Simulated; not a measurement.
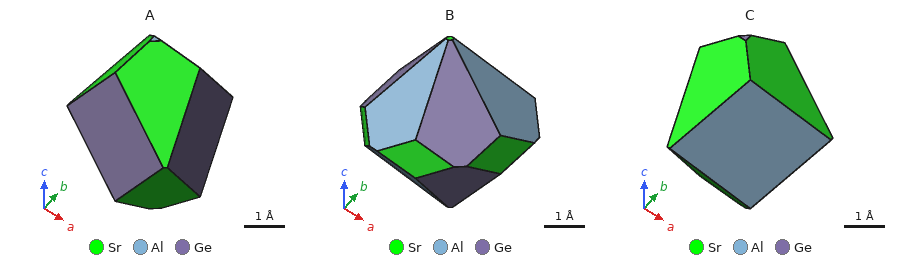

Computed Voronoi cells of the 3 sites of this structure, drawn to one scale and in one orientation; each face has the colour of the neighbour behind it.

SrAlGe, space group P-6m2 (No. 187), a = 4.357 Å, b = 4.357 Å, c = 4.841 Å, α = 90.00°, β = 90.00°, γ = 120.00°

| site | Wyckoff | x | y | z |
| --- | --- | --- | --- | --- |
| Sr | 1a | 0.0000 | 0.0000 | 0.0000 |
| Al | 1f | 0.6667 | 0.3333 | 0.5000 |
| Ge | 1d | 0.3333 | 0.6667 | 0.5000 |

Source: coordinates from a relaxation at a target pressure of -3 GPa with DFT PBEsol, scalar-relativistic, plane waves, PAW.

### Which cell belongs to which site?

A is Al (9 faces above 1 % of the solid angle, 23.5 Å³, facing Ge 56 %, Sr 44 %); B is Sr (18 faces above 1 % of the solid angle, 32.6 Å³, facing Ge 44 %, Al 44 %, Sr 11 %); C is Ge (9 faces above 1 % of the solid angle, 23.5 Å³, facing Al 56 %, Sr 44 %).

The run behind this (3 atoms in its input) took 81 s (wall time) on one thread (processor not recorded). The program was a development build.
